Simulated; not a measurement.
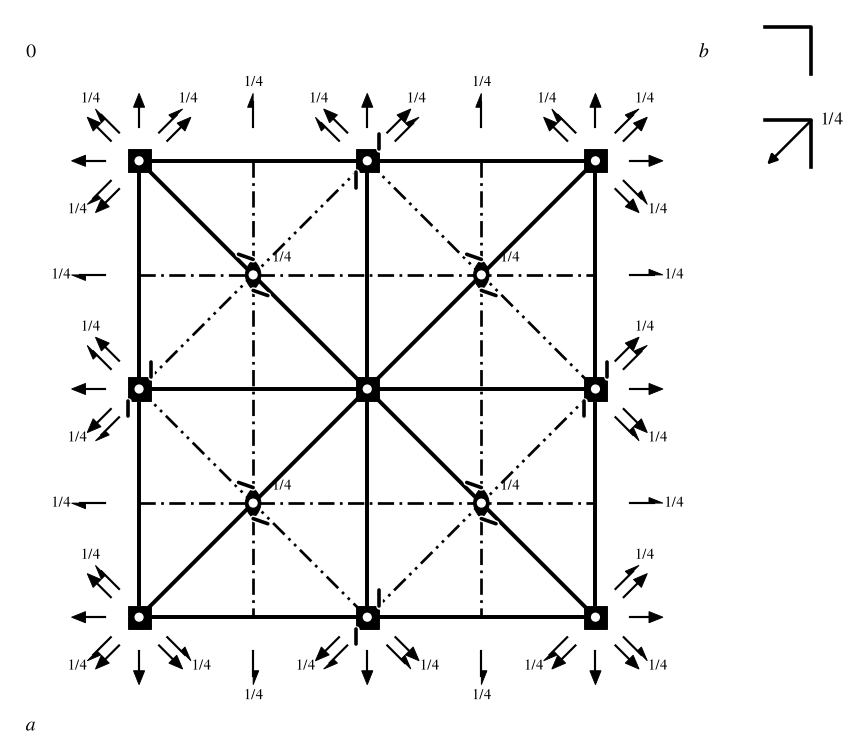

Symmetry elements of a space group, projected down c, computed from the operations of a computed or model structure of composition Ca2CuCl2O2.

Symbols follow the International Tables: origin at the upper left, the third axis towards the viewer; heavy, dashed, dotted, dash-dotted and dash-dot-dot lines are mirror, in-plane glide, out-of-plane glide, diagonal (n; with arrows d) and double (e) glide planes seen edge on; arrows at the rim are 2 (full head) and 2₁ (half head) axes in the plane; the corner sign is a plane parallel to the page; fractions are heights. Handed screw axes carry their printed symbol instead of tails.

Identify the space group.

I4/mmm (No. 139); body-centred tetragonal, point group 4/mmm, 32 general positions a cell.

List the elements shown.

4₂ axes along c at (0, 1/2), (1/2, 0); 4 axes along c at (0, 0), (1/2, 1/2); 2₁ axes along c at (1/4, 1/4), (1/4, 3/4), (3/4, 1/4), (3/4, 3/4); inversion centres at (0, 0), (0, 1/2), (1/4, 1/4; c height 1/4), (1/4, 3/4; c height 1/4), (1/2, 0), (1/2, 1/2), (3/4, 1/4; c height 1/4), (3/4, 3/4; c height 1/4); mirror planes holding c and [1 1 0] or [−1 1 0]; e glide planes holding c and [1 1 0] or [−1 1 0]; mirror planes normal to a, at x = 0, 1/2; n glide planes normal to a, at x = 1/4, 3/4; mirror planes normal to b, at y = 0, 1/2; n glide planes normal to b, at y = 1/4, 3/4; a mirror plane normal to c at height 0; an n glide plane normal to c at height 1/4; 2 axes along [1 1 0] at heights 0, 1/4; 2 axes along [−1 1 0] at heights 0, 1/4; 2 axes along a at height 0; 2 axes along b at height 0; 2₁ axes along [1 1 0] at heights 0, 1/4; 2₁ axes along [−1 1 0] at heights 0, 1/4; 2₁ axes along a at height 1/4; 2₁ axes along b at height 1/4. Heights repeat every half period; positions are (a, b) fractions, modulo 1.

Write the general positions (in any order).

For each centring vector (0, 0, 0), (1/2, 1/2, 1/2):
x, y, z
−x, −y, −z
−y, x, z
y, −x, −z
−x, −y, z
x, y, −z
y, −x, z
−y, x, −z
x, −y, −z
−x, y, z
−y, −x, −z
y, x, z
−x, y, −z
x, −y, z
y, x, −z
−y, −x, z

Run time: the calculation behind this (14 atoms in its input) took 12 min on 2 threads of Arm Neoverse V1. The command was `dft run input.yaml --threads 2 --pin off --max-ram 4096MiB --backend cpu --events-out ev --progress --plain --runs-dir out`. The host was shared, so the time is rough. The program was a development build.
